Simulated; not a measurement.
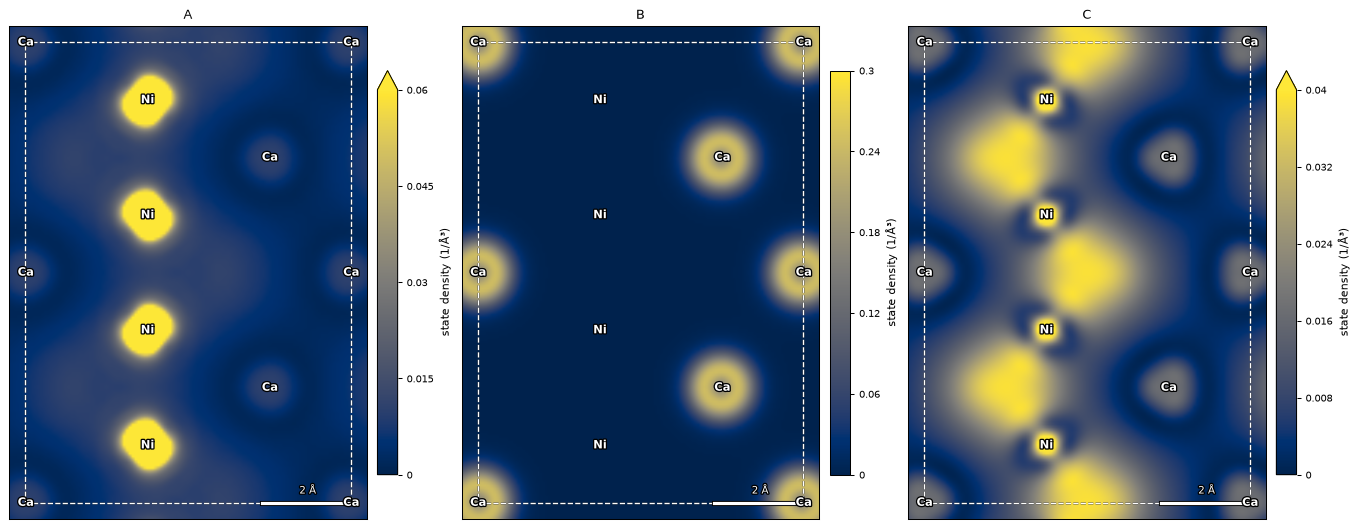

CaNi₂: densities of the states in three energy windows, on the (110) plane of the conventional cell.

Space group Fd-3m; the calculation finds a residual pressure of about 3 GPa at this fixed cell; spin-polarised. Net moment 0.3 μB in the 6-atom cell of the calculation; other magnetic orders weren't tried. The cell comes from a database of computed structures, not from a measurement.

All numbers below come from an electronic-structure code, DFT PBE, scalar-relativistic, plane waves, PAW.

In a PAW calculation such maps are meaningful between the atoms, not at the nuclei.

**Match the panels to the energy ranges (zero at the Fermi level): −21.6 to −21.0 eV, −7.0 to −4.7 eV and −4.7 to −2.3 eV.**

Panel A: −4.7 to −2.3 eV, the middle third of the occupied valence band, mainly Ni 3d (70 %), Ni 4s (20 %) and Ca 4s (10 %).
Panel B: −21.6 to −21.0 eV, a separate group of bands (semicore or deep states), mainly Ca 3p (over 95 %).
Panel C: −7.0 to −4.7 eV, the lower third of the occupied valence band, mainly Ni 4s (75 %) and Ca 4s (15 %).
The characters are Löwdin shares on a minimal set of atomic orbitals.

Time and hardware: of two timed runs behind this (inputs of 6 atoms), the shorter took 22 s of wall time and the longer 57 s, on 2 threads of Arm Neoverse N1. Launch command: `dft run input.yaml --threads 2 --pin off --max-ram 4096MiB --backend cpu --events-out ev --progress --plain --runs-dir out`. The hosts were shared with other jobs. The program was a development build.
